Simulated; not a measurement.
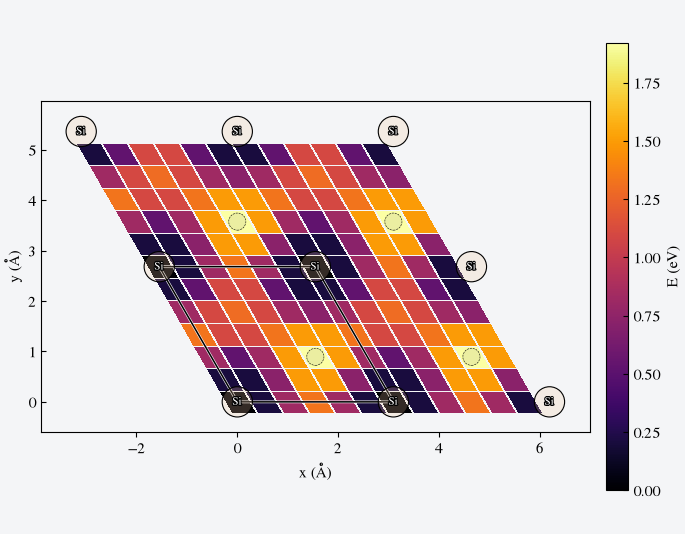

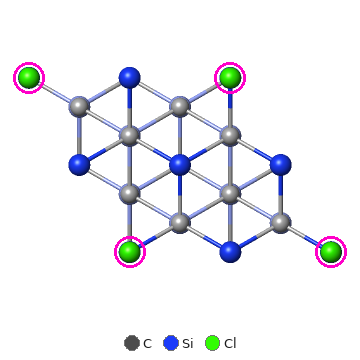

Energy landscape of Cl on a SiC(111) slab cut from the F-43m phase, its upper half relaxed before the scan (24 atoms of substrate and one adsorbate in a 2 × 2 cell). 
- Cl is moved over the surface cell; relaxed at each place: the height of the adsorbate's atoms; substrate rigid; the origin of the map has the adsorbate above Si21.
- Places are given modulo a cell vector. The map is drawn in real space over the plane of the surface.
- The grid has 6 × 6 points; 10 points were computed and 26 follow by symmetry.
- Places are given in fractions of the 1 × 1 surface cell.
- All energies are given in eV relative to the lowest grid point.
- Energies and slopes of some neighbouring points disagree (a jump in structure or state, or too coarse a mesh). The magnetic moment jumps between some neighbouring points.
- Method: DFT PBE, scalar-relativistic, plane waves, PAW. Settings: cutoff 420 eV, k-mesh 6×6×1, gaussian smearing 0.05 eV, spin-polarised.

Drawn: one coloured cell a grid point, labelled circles for the atoms of the top layer and small ones for the second layer, the outline of one cell of the 2 × 2 shown. The second picture is the structure at the lowest point; rings mark the moved atoms.

Question: Describe this landscape.

Answer: The lowest grid point is at the top site over a surface Si atom, (0/6, 0/6) of the cell vectors. The highest grid point, a threefold hollow over a second-layer C atom, (4/6, 2/6) of the cell vectors, lies 1.92 eV above the lowest. At the lowest point the adsorbate has 1 Si at 2.10 Å as nearest neighbours, at the highest 1 C at 2.83 Å. Its relaxed height above the top atom is 2.10 Å at the lowest and 2.31 Å at the highest point.

The values on the grid:

```tsv
second ↓, first →	0/6	1/6	2/6	3/6	4/6	5/6
5/6	0.21	0.53	1.10	1.10	0.53	0.21
4/6	0.82	1.10	1.29	1.10	0.82	0.72
3/6	1.34	1.10	1.10	1.34	1.49	1.49
2/6	0.82	0.53	0.82	1.49	1.92	1.49
1/6	0.21	0.21	0.72	1.49	1.49	0.72
0/6	0.00	0.21	0.82	1.34	0.82	0.21
```

Each point was launched as `dft run input.yaml --threads 4 --pin off --max-ram 12288MiB --backend cpu --events-out ev --progress --plain --runs-dir out`. Time for the 10 points that were run: 11 min on 4 threads of AMD EPYC 9R45 96-Core Processor (Zen 5), with other jobs on the host.

PAW datasets: the set soft_1.
